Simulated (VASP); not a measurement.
# AgAu: 7 runs along one coordinate

System: AgAu (P-6m2, 2 atoms in the cell).
Method: Kohn-Sham DFT of a periodic cell, PBEsol, VASP PAW PBE potentials, recommended, no spin polarisation (VASP 6.6.1).

The 7 runs differ only in the geometry, by an even scaling of the cell at fixed fractional positions. The structure derives from a Materials Project entry.

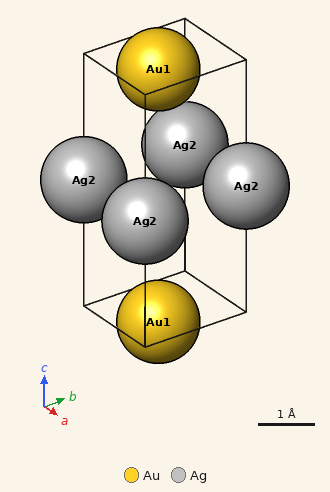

Figure 1. The structure of run 4 (spheres-only view of the cell of the calculation, seen slightly off an axis; atoms are numbered from 1 in the order of the input).

## INCAR of run 4
```
SYSTEM = AgAu
  PREC = Accurate
  ENCUT = 520
  EDIFF = 1E-7
  ISMEAR = -1
  SIGMA = 0.05
  LREAL = .False.
  LASPH = .True.
  NELM = 60
  ALGO = Normal
  ISIF = 2
  LWAVE = .False.
  LCHARG = .False.
  GGA = PS
  NBANDS = 18
```

## KPOINTS of run 4
```
Automatic mesh
0
Gamma
  10 10 6
  0 0 0
```

## POSCAR of run 4
```
AgAu
1.0
    2.9351665953      0.0000000000      0.0000000000
   -1.4675832977      2.5419288359      0.0000000000
    0.0000000000      0.0000000000      4.6969050500
Au Ag
1 1
Direct
    0.6666666667      0.3333333333      0.0000000000
    0.0000000000      0.0000000000      0.5000000000
```

Command:
```bash
cat potpaw_PBE.64/Au/POTCAR potpaw_PBE.64/Ag/POTCAR > POTCAR
mpirun -np 1 vasp_std > vasp.out
```

Lattice vectors (Å) and fractional positions of run 4:
```
   2.935167    0.000000    0.000000
  -1.467583    2.541929    0.000000
   0.000000    0.000000    4.696905
Au  0.666667  0.333333  0.000000
Ag  0.000000  0.000000  0.500000
```

Run 2 differs from it as follows:
```diff
-    2.9351665953      0.0000000000      0.0000000000
-   -1.4675832977      2.5419288359      0.0000000000
-    0.0000000000      0.0000000000      4.6969050500
+    2.8954973190      0.0000000000      0.0000000000
+   -1.4477486595      2.5075742349      0.0000000000
+    0.0000000000      0.0000000000      4.6334255785
```

## Results, with one run withheld

| run | volume per atom (Å³) | free energy per atom, from the lowest run given (meV) | pressure (GPa) |
| --- | --- | --- | --- |
| 1 | 16.470 | 1.19 | 3.27 |
| 2 | 16.821 | ? | ? |
| 3 | 17.171 | 0.00 | −2.68 |
| 4 | 17.522 | 8.28 | −5.07 |
| 5 | 17.872 | 21.48 | −7.16 |
| 6 | 18.223 | 38.94 | −8.98 |
| 7 | 18.573 | 60.12 | −10.55 |

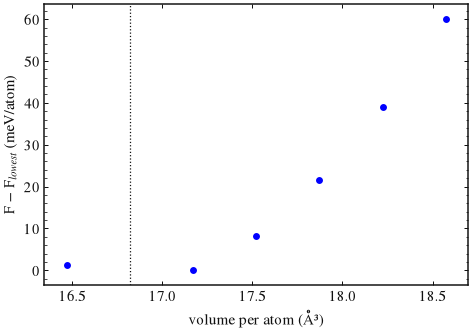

Figure 2. Free energy per atom of the runs given; the dotted line marks run 2.

Fit the runs given and predict run 2.

A cubic polynomial in V^(−2/3) (the Birch–Murnaghan form), fitted to the 6 runs given, misses them by at most 0.02 meV per atom. With x = V^(−2/3) − 0.14771 Å⁻², it reads F = 11.342 − 6190.7 x + 6.6838e+05 x² + 3.6324e+06 x³ (meV per atom). At run 2 it gives −2.64 meV per atom, and the run itself gives −2.66. The slope of the fit gives a pressure −dF/dV of 0.20 GPa there, and the run prints 0.08 GPa. The two needn't agree exactly: the fit is approximate, and the printed stress carries an error of its own. The fit has its minimum at 16.845 Å³ per atom, where V d²F/dV² gives 140 GPa. Cell shape and fractional positions are held, so this is the stiffness under even scaling; the relaxed bulk modulus wasn't computed.

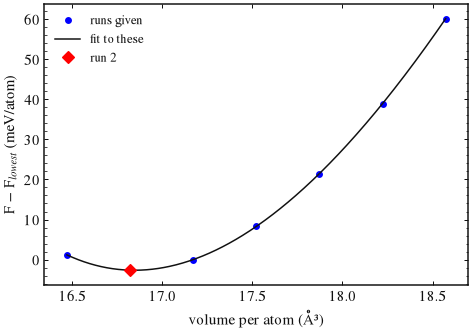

Figure 3. The fit and the withheld run.

## OSZICAR and lines of OUTCAR (run 2)
```
N       E                     dE             d eps       ncg     rms          rms(c)
DAV:   1     0.122884211471E+03    0.12288E+03   -0.11778E+04  2016   0.120E+03
DAV:   2    -0.590548820131E+01   -0.12879E+03   -0.12279E+03  2106   0.267E+02
DAV:   3    -0.797629960511E+01   -0.20708E+01   -0.20572E+01  2338   0.362E+01
DAV:   4    -0.798365423794E+01   -0.73546E-02   -0.73541E-02  2296   0.219E+00
DAV:   5    -0.798371609157E+01   -0.61854E-04   -0.61854E-04  2286   0.217E-01    0.108E+01
DAV:   6    -0.732180206577E+01    0.66191E+00   -0.14445E+00  2060   0.116E+01    0.668E+00
DAV:   7    -0.728988110427E+01    0.31921E-01   -0.52152E-02  2266   0.240E+00    0.335E+00
DAV:   8    -0.728347453765E+01    0.64066E-02   -0.54006E-03  2096   0.851E-01    0.237E-01
DAV:   9    -0.728336196617E+01    0.11257E-03   -0.36690E-04  2178   0.357E-01    0.674E-02
DAV:  10    -0.728336666945E+01   -0.47033E-05   -0.45369E-05  2180   0.515E-02    0.325E-02
DAV:  11    -0.728336814196E+01   -0.14725E-05   -0.34369E-06  2232   0.309E-02    0.884E-03
DAV:  12    -0.728336807234E+01    0.69621E-07   -0.55047E-07  2132   0.127E-02
   1 F= -.72833681E+01 E0= -.72796574E+01  d E =-.742141E-02
[... from OUTCAR:]
  free energy    TOTEN  =        -7.28336807 eV
  energy without entropy =       -7.27594666  energy(sigma->0) =       -7.27965737
 E-fermi :   8.8536     XC(G=0): -12.7283     alpha+bet :-13.8811
  free  energy   TOTEN  =        -7.2833680723 eV
  energy  without entropy=       -7.2759466590  energy(sigma->0) =       -7.27965737
```

Notes: Spin–orbit coupling is left out, which matters for Au.

Wall-clock times with 2 atoms in the input: PBEsol single point, 20 s; PBEsol equation of state (6 runs), 20 to 25 s each. They ran on one MPI rank of Intel Xeon Platinum 8259CL (Skylake/Cascade Lake). The times give a sense of scale, and aren't a controlled comparison. The hosts were shared with other jobs.
